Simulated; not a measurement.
**Geometry relaxation, with input and output: V$_{2}$H**

System: V$_{2}$H (C2/m, 3 atoms in the cell).
Method: DFT r2SCAN, scalar-relativistic, plane waves, PAW, no spin polarisation.

The structure derives from an entry of the Crystallography Open Database. It belongs to a series of runs on one base structure; here: relaxed at -1 GPa.

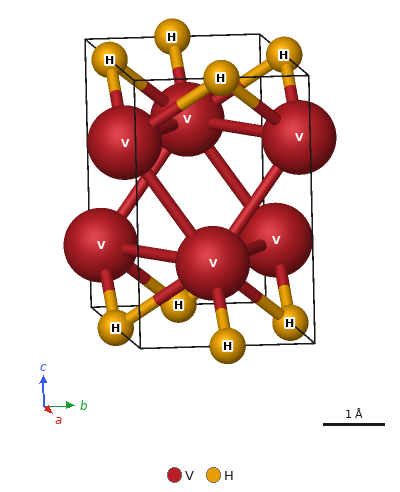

*The input geometry (ball-and-stick view of the cell 2 times as large as that of the calculation, set on its symmetry axes, seen slightly off an axis). An atom can appear more than once, as a periodic image.*

**Key numbers**

```json
{"quantity": "outcome", "value": "converged"}
{"quantity": "space group (tolerance 0.01 Å)", "value": "C2/m (12)"}
{"quantity": "electrons treated", "value": "27"}
{"quantity": "free energy", "value": "−5850.6201 eV"}
{"quantity": "Fermi energy", "value": "16.191 eV"}
{"quantity": "gap on the k-point mesh", "value": "none (metallic)"}
{"quantity": "pressure", "value": "−1.01 GPa"}
{"quantity": "final volume", "value": "28.62 Å³"}
{"quantity": "largest force (length of the vector) at the end", "value": "0.002 eV/Å"}
{"quantity": "final cell", "value": "a = 2.657 Å, b = 2.657 Å, c = 4.436 Å, α = 96.00°, β = 96.00°, γ = 67.07°"}
{"quantity": "hardware", "value": "1 thread of Arm Neoverse V1, 24 GiB of memory available, shared host"}
{"quantity": "wall time", "value": "3.7 min"}
{"quantity": "peak memory", "value": "0.79 GiB"}
```

**Remarks**

The run has no spin polarisation, so a magnetic state may lie lower.

**The input**
```yaml
crystal:
  lattice:
    - [2.2184174193, -1.4708436063, -0.0333175812]
    - [2.2184174193, 1.4708436063, -0.0333175812]
    - [-0.4915236983, 0.0, 4.4147228603]
  atoms:
    - { symbol: V, position: [0.7698862038, 0.7698862038, 0.7329776291] }
    - { symbol: V, position: [0.2301137962, 0.2301137962, 0.2670223709] }
    - { symbol: H, position: [0.5, 0.5, 0.0] }
basis:
  ecutwfc: 500
kpoints:
  mp_grid: { grid: [18, 18, 10] }
hamiltonian:
  xc: r2scan
scf:
  occupations: { method: gaussian, width: 0.1 }
output:
  forces: true
  stress: true
  eigenvalues: true
relax:
  adjacent_minimum: "off"
  f_tol: 0.008
  max_steps: 50
  cell: { stress_tol: 0.08, p_target: -1.0 }
```

Command:
```bash
dft run input.yaml --threads 1 --pin off --max-ram 2560MiB --backend cpu --events-out ev --progress --plain --runs-dir out
```

**The program's output**
```
Engine: dft, aarch64-unknown-linux-gnu
Pseudopotentials: kind: paw
Pseudopotential: V, paw, valence charge 13, recommended cutoff 500 eV (meta_gga), V.paw
Pseudopotential: H, paw, valence charge 1, recommended cutoff 500 eV (meta_gga), H.paw
Functional definition: r2SCAN
  parameter k0 = 0.174
  parameter k1 = 0.065
  parameter a1 = 4.9479
  exchange = r2scan_x(k0 = k0, k1 = k1, a1 = a1)
  correlation = r2scan_c
Crystal: 3 atoms, lattice volume = 28.762 Å³
Basis set: ecut = 500 eV, 717 PW (Γ), exchange–correlation on 80×80×144 points (64 copies of the dense FFT grid, shifted against one another)
Bands: 18, of which v1, the nominal top of the filled ones, is band 14 counted from 1 (13 counted from 0)
Symmetry: 4 space group operations
Space group: C2/m (ITA 12), of the structure as read, at distance tolerance 3.1e-5 Å
k-points: 866 of 3240
Non-local potential: V, projectors of the file, l = 0: 3, l = 1: 2, l = 2: 3, l = 3: 1
Non-local potential: H, projectors of the file, l = 0: 2, l = 1: 1
PAW form: soft (Blöchl's): semilocal exchange-correlation on the pseudo side does not see the compensation charge
PAW frozen core: V, regenerated for the run's functional (the file was generated under x = pbe(κ = 0.804, μ = 0.2195149727645171), c = pbe(β = 0.06672455060314922))
PAW one-centre angular grid: V, 590 points (default); XC on 160 Gauss nodes
PAW one-centre angular grid: H, 302 points (default); XC on 160 Gauss nodes
Initial density: superposition of atomic densities (neutral atoms: chi_scale 0, normalization atom), corrected by the library's trained network
Initial wavefunctions: pseudopotential atomic-orbital guess
Functional: x = r2scan, c = r2scan; τ floored in thin density (d = 2e-4 eV/Å³)
SCF iter   1: F=—  HF=-5850.563174 eV  |F-HF|=—  |Δ(HF+E_count)|=         —  Δρ=1.77e-2  dr2=6.50e-2  dr2_τ=5.32e-2  ethr=1.77e-3  ⟨swp⟩=3.8  Hψ=55486  notcnv=0
preconditioner: auto → none  [metal: Δε(μ)=0.003 eV  Ē_g=4.677 eV  σ=0.100 eV  W_gap=0.01  n_scr=6 (ndim 8)  ℏωp=23.0 eV  f_vac=0.000  D(μ)=2.11/eV (n_scr^D=22)  sad-step TF]
SCF iter   2: F=—  HF=-5850.616453 eV  |F-HF|=—  |Δ(HF+E_count)|=   5.33e-2  Δρ=4.99e-3  dr2=2.95e-3  dr2_τ=5.27e-4  ethr=2.41e-4  ⟨swp⟩=2.4  Hψ=35003  notcnv=0  defer=140
SCF iter   3: F=—  HF=-5850.618021 eV  |F-HF|=—  |Δ(HF+E_count)|=   1.57e-3  Δρ=2.37e-3  dr2=4.44e-4  dr2_τ=1.23e-4  ethr=1.09e-5  ⟨swp⟩=2.0  Hψ=20279  notcnv=0  defer=140
SCF iter   4: F=—  HF=-5850.618789 eV  |F-HF|=—  |Δ(HF+E_count)|=   7.68e-4  Δρ=8.43e-4  dr2=1.17e-4  dr2_τ=9.06e-6  ethr=1.64e-6  ⟨swp⟩=3.0  Hψ=27353  notcnv=0  defer=140
SCF iter   5: F=—  HF=-5850.618851 eV  |F-HF|=—  |Δ(HF+E_count)|=   6.26e-5  Δρ=2.80e-4  dr2=3.62e-5  dr2_τ=1.06e-6  ethr=4.32e-7  ⟨swp⟩=2.2  Hψ=23502  notcnv=0  defer=140
SCF iter   6: F=—  HF=-5850.618849 eV  |F-HF|=—  |Δ(HF+E_count)|=   2.62e-6  Δρ=6.04e-5  dr2=5.47e-7  dr2_τ=2.46e-8  ethr=1.34e-7  ⟨swp⟩=2.0  Hψ=20284  notcnv=0  defer=140
SCF iter   7: F=-5850.618849 eV  HF=-5850.618849 eV  |F-HF|=6.37e-9  |Δ(HF+E_count)|=   2.37e-7  Δρ=1.18e-5  dr2=2.75e-8  dr2_τ=1.85e-9  ethr=3.70e-10  ⟨swp⟩=5.5  Hψ=62584  notcnv=0
SCF 1 converged in 7 iterations: F = -5850.618849 eV  dr2 = 2.75e-8
  greatest PAW one-centre occupation: 1.000 electrons in one spin orbital (limit 2), on the V atom at site 1 (counted from 0), in its partial waves of l = 1
relax step   1: F+E_penalty+E_count = -5850.61884905 eV  Δ(F+E_penalty+E_count) = +0.000e0 eV  max|allowed force component| = 6.662e-3 eV/Å  Δτ_max = 0.0000 Å  P = -1.965 GPa  Ω = 28.762 Å³  (7 SCF iters, dr2 threshold 1.00e-7 eV, accepted)
Crystal: 3 atoms, lattice volume = 28.589 Å³
Initial density: handed on by an earlier stage of this run
Initial wavefunctions: those handed on with the density
iter 1 solved again at ethr=4.91e-7 eV; its pass at ethr=3.10e-3 eV (dr2=1.33e-4 eV) is discarded
SCF iter   1: F=—  HF=-5850.619011 eV  |F-HF|=—  |Δ(HF+E_count)|=         —  Δρ=7.36e-4  dr2=1.34e-4  dr2_τ=9.82e-4  ethr=4.91e-7  ⟨swp⟩=2.0  Hψ=91744  notcnv=0
preconditioner: auto → none  [metal: Δε(μ)=0.002 eV  Ē_g=4.608 eV  σ=0.100 eV  W_gap=0.01  n_scr=6 (ndim 8)  ℏωp=23.0 eV  f_vac=0.000  D(μ)=2.17/eV (n_scr^D=22)]
SCF iter   2: F=—  HF=-5850.620391 eV  |F-HF|=—  |Δ(HF+E_count)|=   1.38e-3  Δρ=5.26e-4  dr2=5.08e-5  dr2_τ=4.41e-6  ethr=4.91e-7  ⟨swp⟩=2.0  Hψ=27464  notcnv=0
SCF iter   3: F=—  HF=-5850.620378 eV  |F-HF|=—  |Δ(HF+E_count)|=   1.21e-5  Δρ=1.95e-4  dr2=4.48e-6  dr2_τ=5.86e-7  ethr=1.88e-7  ⟨swp⟩=2.5  Hψ=23986  notcnv=0
SCF iter   4: F=—  HF=-5850.620383 eV  |F-HF|=—  |Δ(HF+E_count)|=   4.81e-6  Δρ=9.07e-5  dr2=2.76e-6  dr2_τ=8.06e-8  ethr=1.66e-8  ⟨swp⟩=2.0  Hψ=25616  notcnv=0
SCF iter   5: F=-5850.620383 eV  HF=-5850.620383 eV  |F-HF|=1.44e-7  |Δ(HF+E_count)|=   6.46e-7  Δρ=3.40e-5  dr2=2.38e-7  dr2_τ=6.05e-9  ethr=1.11e-9  ⟨swp⟩=2.1  Hψ=51689  notcnv=0
SCF 2 converged in 5 iterations: F = -5850.620383 eV  dr2 = 2.38e-7
relax step   2: F+E_penalty+E_count = -5850.62038252 eV  Δ(F+E_penalty+E_count) = -1.533e-3 eV  max|allowed force component| = 7.219e-3 eV/Å  Δτ_max = 0.0006 Å  P = -0.778 GPa  Ω = 28.589 Å³  energy of the carried Pulay correction = +7.466e-5 eV  (5 SCF iters, dr2 threshold 3.00e-7 eV, accepted)
Crystal: 3 atoms, lattice volume = 28.624 Å³
iter 1 solved again at ethr=4.28e-8 eV; its pass at ethr=3.10e-3 eV (dr2=1.16e-5 eV) is discarded
SCF iter   1: F=—  HF=-5850.620086 eV  |F-HF|=—  |Δ(HF+E_count)|=         —  Δρ=2.17e-4  dr2=1.14e-5  dr2_τ=1.18e-4  ethr=4.28e-8  ⟨swp⟩=2.1  Hψ=90077  notcnv=0
preconditioner: auto → none  [metal: Δε(μ)=0.002 eV  Ē_g=4.595 eV  σ=0.100 eV  W_gap=0.01  n_scr=6 (ndim 8)  ℏωp=23.0 eV  f_vac=0.000  D(μ)=2.18/eV (n_scr^D=22)]
SCF iter   2: F=—  HF=-5850.620193 eV  |F-HF|=—  |Δ(HF+E_count)|=   1.07e-4  Δρ=1.34e-4  dr2=4.57e-6  dr2_τ=2.89e-7  ethr=4.24e-8  ⟨swp⟩=2.0  Hψ=27402  notcnv=0
SCF iter   3: F=—  HF=-5850.620192 eV  |F-HF|=—  |Δ(HF+E_count)|=   9.54e-7  Δρ=6.37e-5  dr2=3.68e-7  dr2_τ=5.61e-8  ethr=1.69e-8  ⟨swp⟩=2.1  Hψ=20776  notcnv=0
SCF iter   4: F=-5850.620192 eV  HF=-5850.620192 eV  |F-HF|=1.33e-8  |Δ(HF+E_count)|=   4.31e-7  Δρ=1.30e-5  dr2=2.98e-8  dr2_τ=4.20e-9  ethr=8.36e-10  ⟨swp⟩=5.0  Hψ=62887  notcnv=0
SCF 3 converged in 4 iterations: F = -5850.620192 eV  dr2 = 2.98e-8
relax step   3: F+E_penalty+E_count = -5850.62019203 eV  Δ(F+E_penalty+E_count) = +1.905e-4 eV  max|allowed force component| = 1.450e-3 eV/Å  Δτ_max = 0.0007 Å  P = -1.009 GPa  Ω = 28.624 Å³  energy of the carried Pulay correction = +5.961e-5 eV  (4 SCF iters, dr2 threshold 2.26e-7 eV, accepted)
Initial wavefunctions: pseudopotential atomic-orbital guess (no wavefunctions were taken with the density)
iter 1 solved again at ethr=2.92e-10 eV; its pass at ethr=3.10e-3 eV (dr2=7.87e-8 eV) is discarded
SCF iter   1: F=—  HF=-5850.620132 eV  |F-HF|=—  |Δ(HF+E_count)|=         —  Δρ=1.59e-5  dr2=2.95e-8  dr2_τ=3.43e-8  ethr=2.92e-10  ⟨swp⟩=3.4  Hψ=107567  notcnv=0
preconditioner: auto → none  [metal: Δε(μ)=0.001 eV  Ē_g=4.597 eV  σ=0.100 eV  W_gap=0.01  n_scr=6 (ndim 8)  ℏωp=23.0 eV  f_vac=0.000  D(μ)=2.17/eV (n_scr^D=22)]
SCF iter   2: F=—  HF=-5850.620132 eV  |F-HF|=—  |Δ(HF+E_count)|=   7.29e-9  Δρ=8.56e-6  dr2=1.09e-8  dr2_τ=1.60e-9  ethr=1.09e-10  ⟨swp⟩=2.0  Hψ=24346  notcnv=0
SCF iter   3: F=—  HF=-5850.620132 eV  |F-HF|=—  |Δ(HF+E_count)|=   3.77e-9  Δρ=3.70e-6  dr2=1.52e-9  dr2_τ=3.96e-10  ethr=4.04e-11  ⟨swp⟩=2.0  Hψ=20439  notcnv=0
SCF iter   4: F=—  HF=-5850.620132 eV  |F-HF|=—  |Δ(HF+E_count)|=   1.44e-9  Δρ=7.78e-7  dr2=1.14e-10  dr2_τ=1.01e-11  ethr=5.64e-12  ⟨swp⟩=2.3  Hψ=25217  notcnv=0
SCF iter   5: F=-5850.620132 eV  HF=-5850.620132 eV  |F-HF|=4.00e-11  |Δ(HF+E_count)|=  2.27e-11  Δρ=4.93e-7  dr2=5.84e-11  dr2_τ=3.77e-12  ethr=1.00e-12  ⟨swp⟩=4.0  Hψ=45579  notcnv=0
SCF 4 converged in 5 iterations: F = -5850.620132 eV  dr2 = 5.84e-11
relax step   4: F+E_penalty+E_count = -5850.62013187 eV  Δ(F+E_penalty+E_count) = +6.017e-5 eV  max|allowed force component| = 1.452e-3 eV/Å  Δτ_max = 0.0000 Å  P = -1.010 GPa  Ω = 28.624 Å³  stress off target by 6.13e-2 GPa  SCF on the basis re-selected at this cell (its energy is not comparable with the rows above)  (5 SCF iters)
```

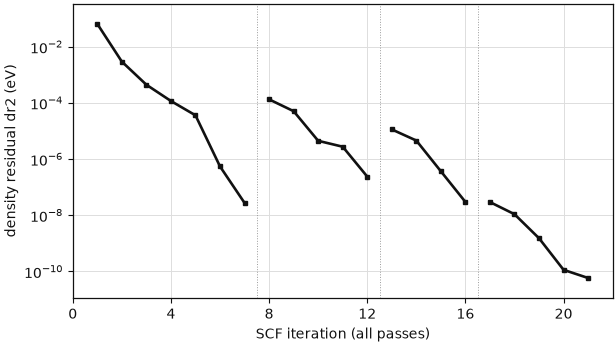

*Convergence of the self-consistent field: density residual dr2 against the SCF iteration. The dotted lines part the SCF passes of the relaxation: geometry steps, rejected trials and re-solves on a re-selected basis.*

The passes take 7, 5, 4 and 5 iterations.

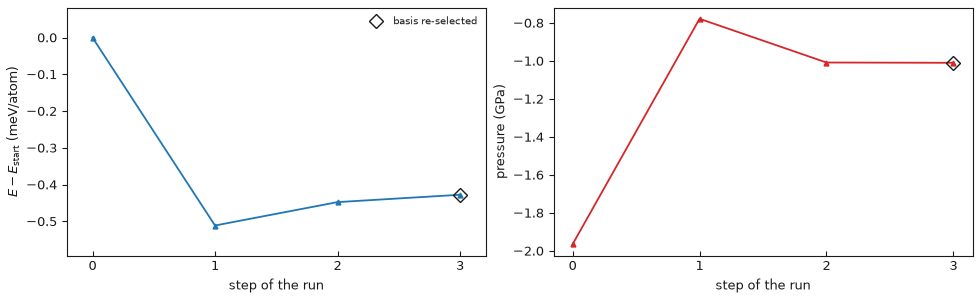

*Progress of the relaxation, step by step (the first geometry is step 0 here and step 1 in the log).*

The atoms keep their places relative to the cell (all moves are under 0.005 Å). After 2 geometry steps the energy has fallen by 0.4 meV per atom. Largest force component: 0.0067 eV/Å at the start, 0.0015 eV/Å at the end. Pressure: −1.97 GPa at the start and −1.01 GPa at the end. A last SCF at the same geometry on a re-selected plane-wave basis shifts the energy by +0.0 meV per atom.

```
basis re-selected at this cell: Δ(F+E_penalty+E_count) = +6.017e-5 eV, ΔP = -0.001 GPa vs the last step (what re-selecting the basis moved, of the pressure what is left beyond the Pulay correction that the steps carried, after the strain that the cell walked since its last selection, with what the two solves' SCF thresholds leave and, on support functions, any second-order correction that the steps lacked; it is no measure of the basis error at this ecutwfc). This SCF's stress stands 6.13e-2 GPa from its target on what of the cell is left free (relax.cell.stress_tol is 8.00e-2 GPa) and its largest allowed force component is 1.45e-3 eV/Å (relax.f_tol is 8.00e-3 eV/Å): within both
SCF converged after 5 iterations
Free energy (F): -5850.620132 eV
Harris-Foulkes:  -5850.620132 eV  (|F-HF|=4.00e-11)
Internal energy: -5850.609262 eV  (E = F + TS)
E sigma→0 (E₀):  -5850.614697 eV
Entropy (-TS):   -0.010870 eV (-3.623 meV/atom)
Fermi energy:    16.190993 eV
--- Per-component energies (eV) ---
  E_band       = -326.817119
  E_kinetic    = 688.655585
  E_local      = -1824.397054  (includes V_loc(G=0)·N_el)
  E_nonlocal   = -90.470163
  E_hartree    = 833.644683
  E_xc         = -263.631883
  E_vxc        = -383.299674  (∫ρ·V_xc dr)
  E_paw        = -2243.124187  (= ΣΔE_a)
  E_vpaw       = -409.961852  (= ΣTr[D̂ρ^β])
  E_aug_tail   = -0.000065  (compensation charges beyond the density's cutoff)
  E_vtau       = 25.366387  (kinetic-family band-sum trace: ∫τ·v_τ [+ j·A + Jᵃ·Aᵃ] dr)
  E_ewald      = -2950.754616
  E_core_change = -0.531562  (= ΣΔE_core)
  E_smearing   = -0.010870  (= −TS)
  E_closure    = 0.000000  (closes the sum)
  Σ components = -5850.620132   (vs F -5850.620132, Δ=0.00e0)
--- Forces (eV/Å), atoms counted from 1 ---
  atom   1  V     -0.00145225     0.00000000    -0.00144240
  atom   2  V      0.00145225    -0.00000000     0.00144240
  atom   3  H      0.00000000     0.00000000     0.00000000
  max |Σ_I F_I| component: 2.17e-19 eV/Å
--- Stress (GPa, compression-positive) ---
       -1.011939      -0.000000       0.031060
       -0.000000      -0.976121       0.000000
        0.031077       0.000000      -1.041729
  P = ⅓ Tr σ = -1.0099 GPa (-10.099 kbar)
--- Band table (eV; the first three rows and the last of 866) ---
  k-point 0: bands = ["-50.3418", "-50.1614", "-23.4140", "-22.7894", "-22.5693", "-22.5691", "-22.5576", "-22.5474", "6.2987", "12.5592", "14.4554", "15.2075", "16.2060", "16.2999", "17.0062", "17.7097", "17.9396", "18.7302"]
  k-point 1: bands = ["-50.3384", "-50.1649", "-23.3957", "-22.7856", "-22.5780", "-22.5735", "-22.5644", "-22.5514", "6.3655", "12.4326", "14.4576", "15.2321", "16.2346", "16.3014", "16.9982", "17.7262", "17.9135", "18.6906"]
  k-point 2: bands = ["-50.3286", "-50.1749", "-23.3429", "-22.7749", "-22.6348", "-22.5779", "-22.5625", "-22.5602", "6.5526", "12.0811", "14.4922", "15.3050", "16.2790", "16.3010", "17.0147", "17.7493", "17.8594", "18.5898"]
  k-point 865: bands = ["-50.1555", "-50.0785", "-23.3068", "-23.2141", "-23.0014", "-22.9735", "-22.8301", "-22.7210", "9.4918", "13.5044", "14.1226", "14.1972", "16.5694", "16.6633", "17.2403", "17.4054", "19.5996", "19.8491"]
--- Relaxed structure (3 steps of the walk, 3 accepted, 1 SCFs on fresh bases) ---
  F+E_penalty+E_count = -5850.62013187 eV   max|allowed force component| = 1.452e-3 eV/Å   (the final SCF, on the basis selected at the relaxed cell)
  cell:  # Å, volume = 28.6239 Å³
    - [2.2148195188227513, -1.4681995364221105, -0.03300351245280531]
    - [2.2148195188227513, 1.4681995364221105, -0.03300351245280531]
    - [-0.4901942080944394, 1.3703225774242838e-18, 4.408551476050935]
  atoms:
    - { symbol: V, position: [0.7698739181637254, 0.7698739181637254, 0.7329577056370771] }
    - { symbol: V, position: [0.23012608183627448, 0.23012608183627448, 0.2670422943629228] }
    - { symbol: H, position: [0.5, 0.5, 0.0] }
```

**Trajectory as extended XYZ (Å, eV, eV/Å), 4 frames, from step=1 to step=4**
```
3
Lattice="2.2184 -1.4708 -0.0333 2.2184 1.4708 -0.0333 -0.4915 0.0000 4.4147" Properties=species:S:1:pos:R:3:forces:R:3 step=1 energy=-5850.61885 pressure_GPa=-1.97
V     3.0556    0.0000    3.1846   -0.0051   0.0000  -0.0067
V     0.8897    0.0000    1.1635    0.0051   0.0000   0.0067
H     2.2184    0.0000   -0.0333    0.0000   0.0000   0.0000
3
Lattice="2.2144 -1.4672 -0.0336 2.2144 1.4672 -0.0336 -0.4913 0.0000 4.4071" Properties=species:S:1:pos:R:3:forces:R:3 step=2 energy=-5850.62038 pressure_GPa=-0.78
V     3.0501    0.0000    3.1789   -0.0072   0.0000  -0.0059
V     0.8874    0.0000    1.1610    0.0072   0.0000   0.0059
H     2.2144    0.0000   -0.0336    0.0000   0.0000   0.0000
3
Lattice="2.2148 -1.4682 -0.0330 2.2148 1.4682 -0.0330 -0.4902 0.0000 4.4086" Properties=species:S:1:pos:R:3:forces:R:3 step=3 energy=-5850.62019 pressure_GPa=-1.01
V     3.0510    0.0000    3.1805   -0.0014   0.0000  -0.0013
V     0.8885    0.0000    1.1621    0.0014   0.0000   0.0013
H     2.2148    0.0000   -0.0330    0.0000   0.0000   0.0000
3
Lattice="2.2148 -1.4682 -0.0330 2.2148 1.4682 -0.0330 -0.4902 0.0000 4.4086" Properties=species:S:1:pos:R:3:forces:R:3 step=4 energy=-5850.62013 pressure_GPa=-1.01
V     3.0510    0.0000    3.1805   -0.0015   0.0000  -0.0014
V     0.8885    0.0000    1.1621    0.0015   0.0000   0.0014
H     2.2148    0.0000   -0.0330    0.0000   0.0000   0.0000
```

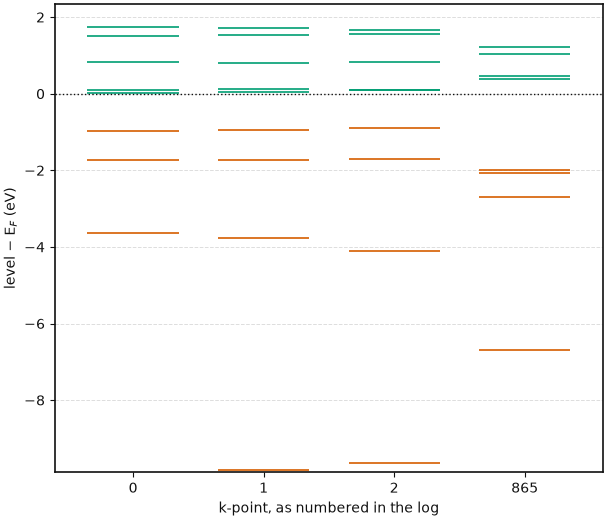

*Kohn–Sham levels near the Fermi level (dotted) at the few k-points that the log prints; levels within 0.02 eV of each other stand side by side.*

The system is metallic on the full mesh.
